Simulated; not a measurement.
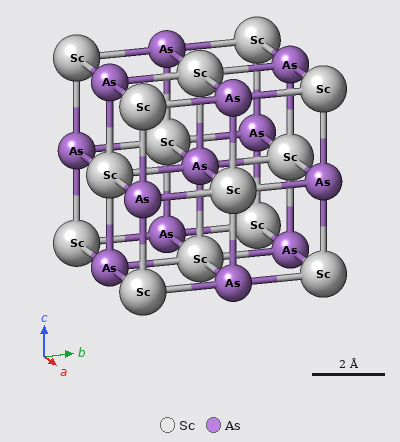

Figure 1. The input geometry (ball-and-stick view of the cell 4 times as large as that of the calculation, set on its symmetry axes, seen slightly off an axis). Near neighbours in the crystal (not all of them lie inside the picture): Sc has 6 As at 2.69 Å; As has 6 Sc at 2.69 Å.

## Run report: ScAs, phonon calculation (part 1 of 2)

- system: ScAs (Fm-3m, 2 atoms in the cell)
- method: DFT, PBEsol, all-electron LAPW, scalar-relativistic; harmonic phonons by finite displacements, no spin polarisation

The structure derives from an entry of the Crystallography Open Database. It belongs to a series of runs on one base structure; here: volume scaled by 0.985.

The program's output
```
LAPW: plane waves up to 8.246 Å⁻¹, error target 1.0e-3 eV per atom; small_component_spin mean_spin; Sc in spheres of 1.302 Å, 17 of its electrons in bands, Dirac shells []; As in spheres of 1.308 Å, 23 of its electrons in bands, Dirac shells [] (how accurate: hamiltonian.pseudopotentials.lapw.basis_error, Limitations)
Engine: dft, x86_64-unknown-linux-gnu
Pseudopotentials: kind: all_electron
Pseudopotential: Sc, LAPW, valence charge 17, lapw/all_electron/scalar/gaussian/Sc, Koelling and Harmon's equation, gaussian nucleus
Pseudopotential: As, LAPW, valence charge 23, lapw/all_electron/scalar/gaussian/As, Koelling and Harmon's equation, gaussian nucleus
Functional definition: PBEsol
  exchange = pbesol_x
  correlation = pbesol_c
Crystal: 4 atoms, lattice volume = 77.989 Å³
Basis set: ecut = 259.05074338881985 eV, 699 PW (Γ), FFT grids on a1, a2, −a1+a2+a3, exchange–correlation at level 2
Bands: 48, of which v1, the nominal top of the filled ones, is band 40 counted from 1 (39 counted from 0)
Symmetry: 32 space group operations
k-points: 63 of 500
Non-local potential: Sc, projectors of the file, none
Non-local potential: As, projectors of the file, none
Initial density: superposition of atomic densities (chi_scale 0.1, normalization cell, long waves kept (reshape's long-wave potential 0.00 eV rms))
Initial wavefunctions: plane waves of lowest kinetic energy (no species holds an atomic orbital)
Functional: x = pbesol(κ = 0.804, μ = 0.12345679012345678), c = pbesol(β = 0.046)
iter 1 solved again at ethr=1.73e-3 eV; its pass at ethr=1.00e-1 eV (dr2=1.38e0 eV) is discarded
SCF iter   1: F=—  HF=-164510.031521 eV  |F-HF|=—  |Δ(HF+E_count)|=         —  Δρ=3.17e-2  dr2=1.38e0  ethr=1.73e-3  ⟨swp⟩=2.0  Hψ=18912  notcnv=0
preconditioner: auto → Kerker (q_TF=auto, 2.740 Å⁻¹)  [metal: Δε(μ)=0.034 eV  Ē_g=7.671 eV  σ=0.100 eV  W_gap=0.08  n_scr=28 (ndim 8)  ℏωp=16.8 eV  f_vac=0.000  D(μ)=0.51/eV (n_scr^D=0)]
SCF iter   2: F=—  HF=-164509.620230 eV  |F-HF|=—  |Δ(HF+E_count)|=   4.11e-1  Δρ=1.50e-2  dr2=2.81e-1  ethr=1.73e-3  ⟨swp⟩=2.1  Hψ=9074  notcnv=0
SCF iter   3: F=—  HF=-164509.612805 eV  |F-HF|=—  |Δ(HF+E_count)|=   7.43e-3  Δρ=1.10e-2  dr2=1.70e-1  ethr=3.51e-4  ⟨swp⟩=2.0  Hψ=8981  notcnv=0
iter 4 solved again at ethr=3.86e-6 eV; its pass at ethr=2.13e-4 eV (dr2=3.09e-3 eV) is discarded
SCF iter   4: F=—  HF=-164509.602457 eV  |F-HF|=—  |Δ(HF+E_count)|=         —  Δρ=2.15e-3  dr2=3.09e-3  ethr=3.86e-6  ⟨swp⟩=2.0  Hψ=14890  notcnv=0
the basis was enlarged: its passes take 76.3 KiB over the memory plan, 1 of 1 planned eigensolver slots
SCF iter   5: F=—  HF=-164509.601154 eV  |F-HF|=—  |Δ(HF+E_count)|=   1.30e-3  Δρ=8.40e-4  dr2=9.57e-4  ethr=3.86e-6  ⟨swp⟩=3.0  Hψ=9369  notcnv=0
SCF iter   6: F=—  HF=-164509.597223 eV  |F-HF|=—  |Δ(HF+E_count)|=   3.93e-3  Δρ=4.56e-4  dr2=2.52e-4  ethr=1.20e-6  ⟨swp⟩=2.1  Hψ=8989  notcnv=0
SCF iter   7: F=—  HF=-164509.597181 eV  |F-HF|=—  |Δ(HF+E_count)|=   4.27e-5  Δρ=1.25e-4  dr2=1.17e-5  ethr=3.14e-7  ⟨swp⟩=2.2  Hψ=8996  notcnv=0
SCF iter   8: F=—  HF=-164509.597175 eV  |F-HF|=—  |Δ(HF+E_count)|=   5.40e-6  Δρ=2.40e-5  dr2=4.39e-7  ethr=1.46e-8  ⟨swp⟩=2.3  Hψ=9013  notcnv=0
SCF iter   9: F=—  HF=-164509.597175 eV  |F-HF|=—  |Δ(HF+E_count)|=   1.47e-8  Δρ=4.61e-6  dr2=1.51e-8  ethr=5.49e-10  ⟨swp⟩=2.6  Hψ=9083  notcnv=0
SCF iter  10: F=—  HF=-164509.597175 eV  |F-HF|=—  |Δ(HF+E_count)|=   4.16e-9  Δρ=1.69e-6  dr2=2.51e-9  ethr=1.89e-11  ⟨swp⟩=2.0  Hψ=8980  notcnv=0
SCF iter  11: F=-164509.597175 eV  HF=-164509.597175 eV  |F-HF|=3.20e-10  |Δ(HF+E_count)|=  2.91e-11  Δρ=5.30e-7  dr2=3.69e-10  ethr=1.18e-11 (applied; sched 3.14e-12)  ⟨swp⟩=2.0  Hψ=8980  notcnv=0
SCF 1 converged in 11 iterations: F = -164509.597175 eV  dr2 = 3.69e-10
phonons: the bands overlap, so this run is a metal and interpolates without the dipole-dipole term. If the crystal is really an insulator or semiconductor, its LO-TO splitting is missing
Symmetry: 2 space group operations
k-points: 141 of 500 (time reversal used)
Initial density: handed on by an earlier stage of this run
Initial wavefunctions: plane waves of lowest kinetic energy (no species holds an atomic orbital; no wavefunctions were taken with the density)
iter 1 solved again at ethr=3.62e-7 eV; its pass at ethr=1.00e-1 eV (dr2=2.90e-4 eV) is discarded
SCF iter   1: F=—  HF=-164509.596904 eV  |F-HF|=—  |Δ(HF+E_count)|=         —  Δρ=3.59e-4  dr2=2.80e-4  ethr=3.62e-7  ⟨swp⟩=4.3  Hψ=52735  notcnv=0
preconditioner: auto → Kerker (q_TF=auto, 2.740 Å⁻¹)  [metal: Δε(μ)=0.239 eV  Ē_g=7.050 eV  σ=0.100 eV  W_gap=0.50  n_scr=28 (ndim 8)  ℏωp=16.8 eV  f_vac=0.000  D(μ)=0.59/eV (n_scr^D=0)]
SCF iter   2: F=—  HF=-164509.596856 eV  |F-HF|=—  |Δ(HF+E_count)|=   4.81e-5  Δρ=2.34e-4  dr2=1.35e-4  ethr=3.50e-7  ⟨swp⟩=2.0  Hψ=20090  notcnv=0
SCF iter   3: F=—  HF=-164509.596821 eV  |F-HF|=—  |Δ(HF+E_count)|=   3.47e-5  Δρ=6.59e-5  dr2=1.47e-5  ethr=1.69e-7  ⟨swp⟩=2.3  Hψ=20145  notcnv=0
iter 4 solved again at ethr=1.11e-9 eV; its pass at ethr=1.84e-8 eV (dr2=8.89e-7 eV) is discarded
SCF iter   4: F=—  HF=-164509.596817 eV  |F-HF|=—  |Δ(HF+E_count)|=   4.12e-6  Δρ=2.11e-5  dr2=8.89e-7  ethr=1.11e-9  ⟨swp⟩=2.0  Hψ=34191  notcnv=0
SCF iter   5: F=—  HF=-164509.596817 eV  |F-HF|=—  |Δ(HF+E_count)|=   3.17e-7  Δρ=1.35e-5  dr2=2.73e-7  ethr=1.11e-9  ⟨swp⟩=2.3  Hψ=20158  notcnv=0
SCF iter   6: F=—  HF=-164509.596817 eV  |F-HF|=—  |Δ(HF+E_count)|=   5.79e-8  Δρ=7.22e-6  dr2=7.52e-8  ethr=3.41e-10  ⟨swp⟩=2.0  Hψ=20090  notcnv=0
SCF iter   7: F=—  HF=-164509.596817 eV  |F-HF|=—  |Δ(HF+E_count)|=   5.38e-9  Δρ=2.18e-6  dr2=1.08e-8  ethr=9.40e-11  ⟨swp⟩=2.1  Hψ=20109  notcnv=0
SCF iter   8: F=—  HF=-164509.596817 eV  |F-HF|=—  |Δ(HF+E_count)|=   1.72e-9  Δρ=8.04e-7  dr2=9.47e-10  ethr=1.35e-11  ⟨swp⟩=2.5  Hψ=20259  notcnv=0
SCF iter   9: F=-164509.596817 eV  HF=-164509.596817 eV  |F-HF|=1.16e-10  |Δ(HF+E_count)|=  2.62e-10  Δρ=5.26e-7  dr2=2.86e-10  ethr=1.18e-11 (applied; sched 1.18e-12)  ⟨swp⟩=2.0  Hψ=20090  notcnv=0
SCF 2 converged in 9 iterations: F = -164509.596817 eV  dr2 = 2.86e-10
iter 1 solved again at ethr=4.56e-7 eV; its pass at ethr=1.00e-1 eV (dr2=3.65e-4 eV) is discarded
SCF iter   1: F=—  HF=-164509.596921 eV  |F-HF|=—  |Δ(HF+E_count)|=         —  Δρ=4.18e-4  dr2=3.55e-4  ethr=4.56e-7  ⟨swp⟩=4.2  Hψ=52268  notcnv=0
preconditioner: auto → Kerker (q_TF=auto, 2.740 Å⁻¹)  [metal: Δε(μ)=0.237 eV  Ē_g=7.050 eV  σ=0.100 eV  W_gap=0.49  n_scr=28 (ndim 8)  ℏωp=16.8 eV  f_vac=0.000  D(μ)=0.59/eV (n_scr^D=0)]
SCF iter   2: F=—  HF=-164509.596851 eV  |F-HF|=—  |Δ(HF+E_count)|=   7.06e-5  Δρ=2.78e-4  dr2=1.66e-4  ethr=4.44e-7  ⟨swp⟩=2.0  Hψ=20091  notcnv=0
SCF iter   3: F=—  HF=-164509.596802 eV  |F-HF|=—  |Δ(HF+E_count)|=   4.81e-5  Δρ=8.06e-5  dr2=1.67e-5  ethr=2.08e-7  ⟨swp⟩=2.1  Hψ=20115  notcnv=0
iter 4 solved again at ethr=5.19e-10 eV; its pass at ethr=2.09e-8 eV (dr2=4.15e-7 eV) is discarded
SCF iter   4: F=—  HF=-164509.596798 eV  |F-HF|=—  |Δ(HF+E_count)|=   4.81e-6  Δρ=1.66e-5  dr2=4.15e-7  ethr=5.19e-10  ⟨swp⟩=2.0  Hψ=34172  notcnv=0
SCF iter   5: F=—  HF=-164509.596798 eV  |F-HF|=—  |Δ(HF+E_count)|=   6.83e-8  Δρ=8.92e-6  dr2=1.26e-7  ethr=5.19e-10  ⟨swp⟩=2.1  Hψ=20105  notcnv=0
SCF iter   6: F=—  HF=-164509.596797 eV  |F-HF|=—  |Δ(HF+E_count)|=   2.89e-8  Δρ=4.77e-6  dr2=4.41e-8  ethr=1.57e-10  ⟨swp⟩=2.2  Hψ=20129  notcnv=0
SCF iter   7: F=—  HF=-164509.596797 eV  |F-HF|=—  |Δ(HF+E_count)|=   1.36e-8  Δρ=1.58e-6  dr2=6.62e-9  ethr=5.51e-11  ⟨swp⟩=2.2  Hψ=20118  notcnv=0
SCF iter   8: F=-164509.596797 eV  HF=-164509.596797 eV  |F-HF|=3.49e-10  |Δ(HF+E_count)|=   1.48e-9  Δρ=7.28e-7  dr2=6.96e-10  ethr=1.21e-11 (applied; sched 8.28e-12)  ⟨swp⟩=2.4  Hψ=20187  notcnv=0
SCF 3 converged in 8 iterations: F = -164509.596797 eV  dr2 = 6.96e-10
Basis set: ecut = 259.05074338881985 eV, 707 PW (Γ), FFT grids on a1, a2, −a2+a3, exchange–correlation at level 2
Symmetry: 24 space group operations
k-points: 58 of 500
iter 1 solved again at ethr=1.73e-3 eV; its pass at ethr=1.00e-1 eV (dr2=1.38e0 eV) is discarded
SCF iter   1: F=—  HF=-164510.031522 eV  |F-HF|=—  |Δ(HF+E_count)|=         —  Δρ=3.17e-2  dr2=1.38e0  ethr=1.73e-3  ⟨swp⟩=2.0  Hψ=17412  notcnv=0
preconditioner: auto → Kerker (q_TF=auto, 2.740 Å⁻¹)  [metal: Δε(μ)=0.034 eV  Ē_g=7.644 eV  σ=0.100 eV  W_gap=0.08  n_scr=28 (ndim 8)  ℏωp=16.8 eV  f_vac=0.000  D(μ)=0.51/eV (n_scr^D=2)]
SCF iter   2: F=—  HF=-164509.620230 eV  |F-HF|=—  |Δ(HF+E_count)|=   4.11e-1  Δρ=1.50e-2  dr2=2.81e-1  ethr=1.73e-3  ⟨swp⟩=2.0  Hψ=8354  notcnv=0
SCF iter   3: F=—  HF=-164509.612794 eV  |F-HF|=—  |Δ(HF+E_count)|=   7.44e-3  Δρ=1.10e-2  dr2=1.70e-1  ethr=3.51e-4  ⟨swp⟩=2.0  Hψ=8261  notcnv=0
iter 4 solved again at ethr=3.85e-6 eV; its pass at ethr=2.13e-4 eV (dr2=3.08e-3 eV) is discarded
SCF iter   4: F=—  HF=-164509.602446 eV  |F-HF|=—  |Δ(HF+E_count)|=         —  Δρ=2.15e-3  dr2=3.08e-3  ethr=3.85e-6  ⟨swp⟩=2.1  Hψ=13693  notcnv=0
the basis was enlarged: its passes take 76.3 KiB over the memory plan, 1 of 1 planned eigensolver slots
SCF iter   5: F=—  HF=-164509.601161 eV  |F-HF|=—  |Δ(HF+E_count)|=   1.28e-3  Δρ=8.41e-4  dr2=9.61e-4  ethr=3.85e-6  ⟨swp⟩=3.0  Hψ=8613  notcnv=0
SCF iter   6: F=—  HF=-164509.597223 eV  |F-HF|=—  |Δ(HF+E_count)|=   3.94e-3  Δρ=4.56e-4  dr2=2.52e-4  ethr=1.20e-6  ⟨swp⟩=2.1  Hψ=8271  notcnv=0
SCF iter   7: F=—  HF=-164509.597180 eV  |F-HF|=—  |Δ(HF+E_count)|=   4.28e-5  Δρ=1.25e-4  dr2=1.17e-5  ethr=3.15e-7  ⟨swp⟩=2.2  Hψ=8280  notcnv=0
SCF iter   8: F=—  HF=-164509.597175 eV  |F-HF|=—  |Δ(HF+E_count)|=   5.09e-6  Δρ=2.40e-5  dr2=4.36e-7  ethr=1.47e-8  ⟨swp⟩=2.3  Hψ=8297  notcnv=0
SCF iter   9: F=—  HF=-164509.597175 eV  |F-HF|=—  |Δ(HF+E_count)|=   1.46e-8  Δρ=4.62e-6  dr2=1.52e-8  ethr=5.44e-10  ⟨swp⟩=2.7  Hψ=8346  notcnv=0
SCF iter  10: F=—  HF=-164509.597175 eV  |F-HF|=—  |Δ(HF+E_count)|=   4.45e-9  Δρ=1.69e-6  dr2=2.53e-9  ethr=1.91e-11  ⟨swp⟩=2.0  Hψ=8260  notcnv=0
SCF iter  11: F=-164509.597175 eV  HF=-164509.597175 eV  |F-HF|=3.49e-10  |Δ(HF+E_count)|=  5.82e-11  Δρ=5.37e-7  dr2=3.80e-10  ethr=1.17e-11 (applied; sched 3.17e-12)  ⟨swp⟩=2.0  Hψ=8260  notcnv=0
SCF 4 converged in 11 iterations: F = -164509.597175 eV  dr2 = 3.80e-10
iter 1 solved again at ethr=1.99e-7 eV; its pass at ethr=1.00e-1 eV (dr2=1.59e-4 eV) is discarded
```

Timing: the PBEsol phonon run behind this took 9.8 min on one thread of Intel Xeon Platinum 8488C (Sapphire Rapids), with a peak memory of 1 GiB. Launch command: `dft run input.yaml --threads 1 --pin off --max-ram 3072MiB --backend cpu --events-out ev --progress --plain --runs-dir out`. The host was shared, and the program was a development build.
